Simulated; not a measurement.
**A series of single points on AlN**

System: AlN (2 atoms in the cell).
Method: DFT r2SCAN, scalar-relativistic, plane waves, PAW, no spin polarisation.

The 6 runs differ only in the geometry, by a shift of atoms along one path in a fixed cell. The shift s is measured from run 4: N2 moves along the Cartesian direction (−1.00, 0.00, 0.00). The structure derives from a Materials Project entry.

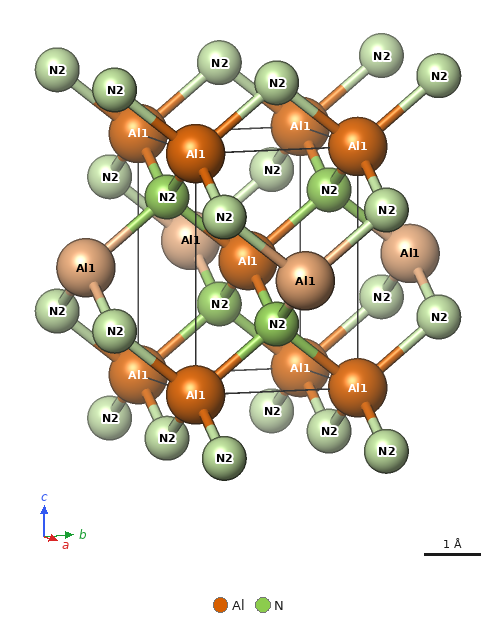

Figure 1. The structure of run 4 (ball-and-stick view of the cell 2 times as large as that of the calculation, set on its symmetry axes, seen slightly off an axis; neighbours outside the cell are drawn fainter; atoms are numbered from 1 in the order of the input). An atom can appear more than once, as a periodic image.

**Input of run 4**
```yaml
crystal:
  lattice:
    - [0.0, 2.1849006282, 2.1849006282]
    - [2.1849006282, 0.0, 2.1849006282]
    - [2.1849006282, 2.1849006282, 0.0]
  atoms:
    - { symbol: Al, position: [0.0, 0.0, 0.0] }
    - { symbol: "N", position: [0.7213945801, 0.7786054199, 0.7786054199] }
basis:
  ecutwfc: 500
kpoints:
  mp_grid: { grid: [10, 10, 10] }
hamiltonian:
  xc: r2scan
scf:
  occupations: { method: gaussian, width: 0.05 }
output:
  forces: true
  stress: true
  eigenvalues: true
```

Command:
```bash
dft run input.yaml --threads 1 --pin off --max-ram 2560MiB --backend cpu --events-out ev --progress --plain --runs-dir out
```

Lattice vectors (Å) and fractional positions of run 4:
```
   0.000000    2.184901    2.184901
   2.184901    0.000000    2.184901
   2.184901    2.184901    0.000000
Al  0.000000  0.000000  0.000000
N   0.721395  0.778605  0.778605
```

Run 5 differs from it as follows:
```diff
-    - { symbol: "N", position: [0.7213945801, 0.7786054199, 0.7786054199] }
+    - { symbol: "N", position: [0.73569729, 0.76430271, 0.76430271] }
```

**Results, with one run withheld**

```tsv
run	shift s of N2 (Å)	free energy per atom, from the lowest run given (meV)	pressure (GPa)	gap on the mesh (eV)	force along the path (eV/Å)
1	−0.2500	430.22	16.52	3.05	4.813
2	−0.1875	288.90	11.72	3.17	4.211
3	−0.0625	71.06	4.35	3.45	2.701
4	0.0000	0.00	1.95	3.61	1.837
5	0.0625	?	?	?	?
6	0.3750	168.16	7.63	3.31	−3.500
```

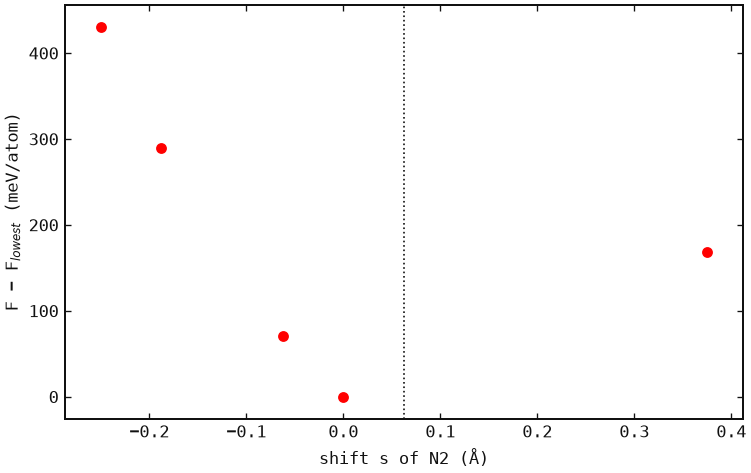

Figure 2. Free energy per atom of the runs given; the dotted line marks run 5.

Estimate the energy of run 5 from the others.

A cubic polynomial in the coordinate, fitted to the 5 runs given, misses them by at most 0.58 meV per atom. With x = s + 0.0250, it reads F = 25.389 − 1111.7 x + 3280.1 x² + 978.55 x³ (meV per atom). At run 5 it gives −46.12 meV per atom, and the run itself gives −43.32. The slope of the fit gives a force −dF/ds of 1.030 eV/Å along the path (summed over the atoms that move), and the printed forces give 0.929 eV/Å. The fit has its minimum at s = 0.1333 Å. The fit misses that run by 2.80 meV per atom. The gap on the mesh lies between 3.05 eV (run 1) and 3.77 eV (run 5); run 5 has 3.77 eV. These are gaps of this functional on this mesh, which can miss the band edges; they aren't the measured gap.

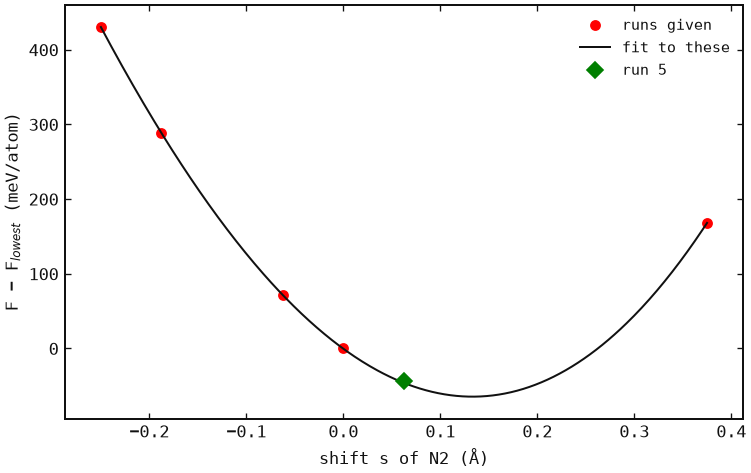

Figure 3. The fit and the withheld run.

**Output, shortened to warnings, some set-up lines, iterations and results (run 5)**
```
Basis set: ecut = 500 eV, 531 PW (Γ), exchange–correlation on 96×96×96 points (64 copies of the dense FFT grid, shifted against one another)
Symmetry: 4 space group operations
k-points: 171 of 1000 (time reversal used)
Initial density: superposition of atomic densities (neutral atoms: chi_scale 0, normalization atom), corrected by the library's trained network
[...]
SCF iter   1: F=—  HF=-928.337940 eV  |F-HF|=—  |Δ(HF+E_count)|=         —  Δρ=6.96e-3  dr2=1.09e-2  dr2_τ=1.57e-1  ethr=1.77e-3  ⟨swp⟩=4.8  Hψ=10235  notcnv=0
SCF iter   2: F=—  HF=-928.408313 eV  |F-HF|=—  |Δ(HF+E_count)|=   7.04e-2  Δρ=4.60e-3  dr2=1.93e-3  dr2_τ=2.03e-4  ethr=1.36e-4  ⟨swp⟩=2.1  Hψ=4127  notcnv=0
SCF iter   3: F=—  HF=-928.408125 eV  |F-HF|=—  |Δ(HF+E_count)|=   1.88e-4  Δρ=1.06e-3  dr2=1.55e-4  dr2_τ=3.69e-5  ethr=2.41e-5  ⟨swp⟩=1.1  Hψ=1380  notcnv=0
SCF iter   4: F=—  HF=-928.408102 eV  |F-HF|=—  |Δ(HF+E_count)|=   2.32e-5  Δρ=2.14e-4  dr2=1.05e-5  dr2_τ=5.83e-7  ethr=1.93e-6  ⟨swp⟩=2.1  Hψ=2066  notcnv=0
SCF iter   5: F=—  HF=-928.408099 eV  |F-HF|=—  |Δ(HF+E_count)|=   2.60e-6  Δρ=4.74e-5  dr2=5.41e-7  dr2_τ=4.39e-8  ethr=1.31e-7  ⟨swp⟩=2.6  Hψ=1992  notcnv=0
SCF iter   6: F=-928.408099 eV  HF=-928.408099 eV  |F-HF|=2.96e-8  |Δ(HF+E_count)|=   2.16e-8  Δρ=1.66e-5  dr2=6.79e-8  dr2_τ=1.19e-9  ethr=1.25e-9  ⟨swp⟩=5.1  Hψ=6862  …
SCF 1 converged in 6 iterations: F = -928.408099 eV  dr2 = 6.79e-8
SCF converged after 6 iterations
Free energy (F): -928.408099 eV
Harris-Foulkes:  -928.408099 eV  (|F-HF|=2.96e-8)
Internal energy: -928.408099 eV  (E = F + TS)
E sigma→0 (E₀):  -928.408099 eV
Fermi energy:    8.742226 eV
--- Per-component energies (eV) ---
  E_band       = 11.395590
  E_kinetic    = 160.508178
  E_local      = -223.731469  (includes V_loc(G=0)·N_el)
  E_nonlocal   = 54.345846
  E_hartree    = 78.270309
  E_xc         = -98.833026
  E_vxc        = -119.120420  (∫ρ·V_xc dr)
  E_paw        = -602.482365  (= ΣΔE_a)
  E_vpaw       = -23.537166  (= ΣTr[D̂ρ^β])
  E_aug_tail   = 0.000016  (compensation charges beyond the density's cutoff)
  E_vtau       = 6.394052  (kinetic-family band-sum trace: ∫τ·v_τ [+ j·A + Jᵃ·Aᵃ] dr)
  E_ewald      = -296.395914
  E_core_change = -0.089673  (= ΣΔE_core)
  E_smearing   = -0.000000  (= −TS)
  E_closure    = 0.000000  (closes the sum)
  Σ components = -928.408099   (vs F -928.408099, Δ=0.00e0)
--- Forces (eV/Å), atoms counted from 1 ---
  atom   1  Al     0.92948542     0.00000000    -0.00000000
  atom   2  N     -0.92946396    -0.00000000     0.00000000
  max |Σ_I F_I| component: 2.15e-5 eV/Å
--- Stress (GPa, compression-positive) ---
       -0.019897       0.000000      -0.000000
        0.000000       0.740232       4.148324
       -0.000000       4.148324       0.740232
  P = ⅓ Tr σ = 0.4869 GPa (4.869 kbar)
```

Cost: 6 timed runs behind this (r2SCAN single point; inputs of 2 atoms) took 9.7 to 12 s of wall time each (median 11 s), on one thread of Intel Xeon at 2.5 GHz (Skylake/Cascade Lake). The hosts were shared with other jobs. The program was a development build.
